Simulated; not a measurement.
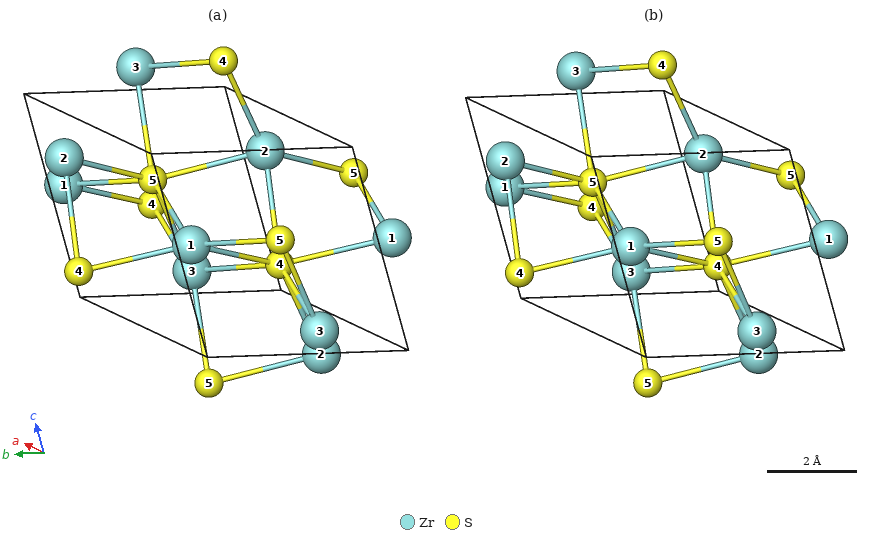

The structure of a crystal of Zr3S2 (set up in R32) before (left) and after (right) a relaxation, at one scale.

The picture is a ball-and-stick view of the cell of the calculation, seen from a free direction.

Level of theory: DFT PBEsol, scalar-relativistic, plane waves, PAW. Set-up: plane-wave cutoff 420 eV; k-point mesh 12 × 12 × 12; occupations gaussian; smearing width 0.1 eV; no spin polarisation; cell and atoms relaxed; force threshold 0.005 eV/Å; at most 80 steps.

Summarise the run.

Answer. No atom moves by more than 0.005 Å relative to the cell. The volume changes by −4.1 %, with a = b = c 4.837 → 4.768 Å (−1.4 %). Among the contacts that change: Zr1–Zr2 3.488 → 3.435 Å, Zr1–Zr2 (another image) 3.406 → 3.356 Å, Zr1–Zr2 (another image) 3.325 → 3.284 Å, Zr1–S4 2.617 → 2.578 Å. The space group stays R32 (No. 155). After 2 accepted moves (4 points after the start) the energy has fallen by 14.0 meV per atom. Largest force component: 0.14 eV/Å at the start, 0.0046 eV/Å at the end. Pressure: −5.10 GPa at the start and −0.03 GPa at the end. The line search rejected the trial step at point 1 of the run, counted from 0. The SCF was repeated once at an unchanged geometry on a basis and grid sized afresh for the cell, which shifted the energy by 0.1 meV per atom at most. The run took 67 s on 2 threads of Intel(R) Xeon(R) 6975P-C (Granite Rapids), with other jobs on the host, peak memory 0.77 GiB.
